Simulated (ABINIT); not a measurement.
TiSe$_{2}$

```xyz
3
Lattice="3.5360 0.0000 0.0000 -1.7680 3.0623 0.0000 0.0000 0.0000 6.0040" Properties=species:S:1:pos:R:3 pbc="T T T"
Se    1.7680    1.0207    4.4718
Se    0.0000    2.0415    1.5322
Ti    0.0000    0.0000    0.0000
```

Space group P-3m1.

Method: Kohn-Sham DFT of a periodic cell, PBE, PseudoDojo NC SR PBE v0.4.1 standard (ABINIT 10.8.3).

The density is the valence pseudo-density of a pseudopotential calculation; it isn't the true density close to the nuclei.

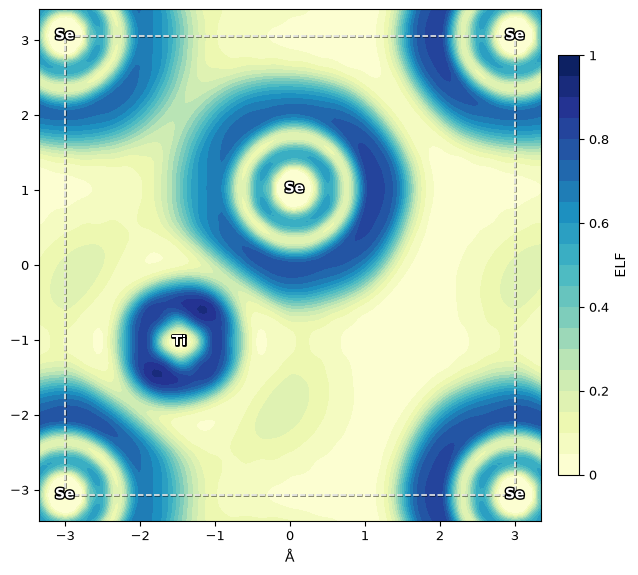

Figure 1. ELF on the (110) plane of the conventional cell.

What do the fields say about this system?

Atoms in the plane: Se and Ti. Ti–Se (2.55 Å): the ELF is about 0.55 at the midpoint. The features right at Ti lie inside the core regions, where the map follows smoothed inner orbitals and isn't to be read closely.

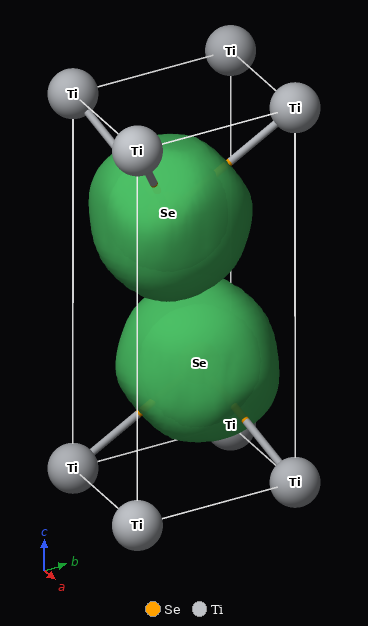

Figure 2. Isosurface of the electron localisation function at 0.65 (green), seen slightly off an axis. Core shells and regions of very low density are left out. Sticks mark near contacts.

What do the ELF domains correspond to?

The surface consists of two regions wrapped around Se (the valence shell of each), counted in one cell of 3 atoms. Any copies at cell faces, edges or corners count once.

Cost: the PBE single point behind this (3 atoms in its input) took 2.9 min of wall time on one thread of Arm Neoverse V1. Command: `abinit run.abi > log 2>&1`. The host was shared with other jobs.
